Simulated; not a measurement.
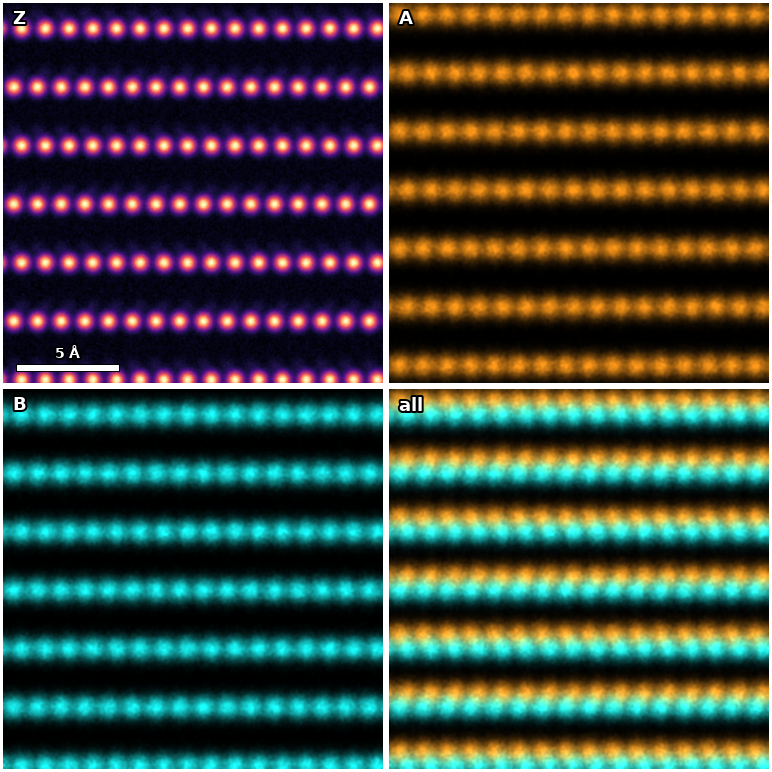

InN (P6_3mc, No. 186) along [310]. Panel Z: The image is simulated as a sum over atoms of Z^1.8, blurred by a 0.55 Å probe (no channelling). The display is stretched by a gamma of 0.65; percentages refer to the linear signal. Shot noise was added. The other panels are simulated element maps (the number of atoms of one element along the beam, blurred by 0.9 Å, with counting noise; each on its own scale, no channelling); the last overlays them. Structure: the end point of a relaxation with the program, DFT PBE, scalar-relativistic, plane waves, PAW.

```cif
data_structure
_symmetry_space_group_name_H-M 'P6_3mc'
_symmetry_Int_Tables_number 186
_cell_length_a 3.5805
_cell_length_b 3.5805
_cell_length_c 5.7874
_cell_angle_alpha 90.000
_cell_angle_beta 90.000
_cell_angle_gamma 120.000
_cell_volume 64.26
loop_
_atom_site_label
_atom_site_type_symbol
_atom_site_symmetry_multiplicity
_atom_site_Wyckoff_symbol
_atom_site_fract_x
_atom_site_fract_y
_atom_site_fract_z
_atom_site_occupancy
In1 In 2 b 0.33333 0.66667 0.99812 1
N1 N 2 b 0.33333 0.66667 0.37688 1
```

### Which element does each lettered map show?

A: N, B: In. The projected cell (1.17 × 5.79 Å, 90°) holds 4 columns: 2 of In and 2 of N. No column is shared by two of the mapped elements.

A run of the PBE cell relaxation behind this (4 atoms in its input) took 97 s of wall time on one thread of Arm Neoverse V2, with a peak memory of 0.43 GiB. The command was `dft run input.yaml --threads 1 --pin off --max-ram 2560MiB --backend cpu --events-out ev --progress --plain --runs-dir out`. The host was shared with other jobs. The program was a development build.
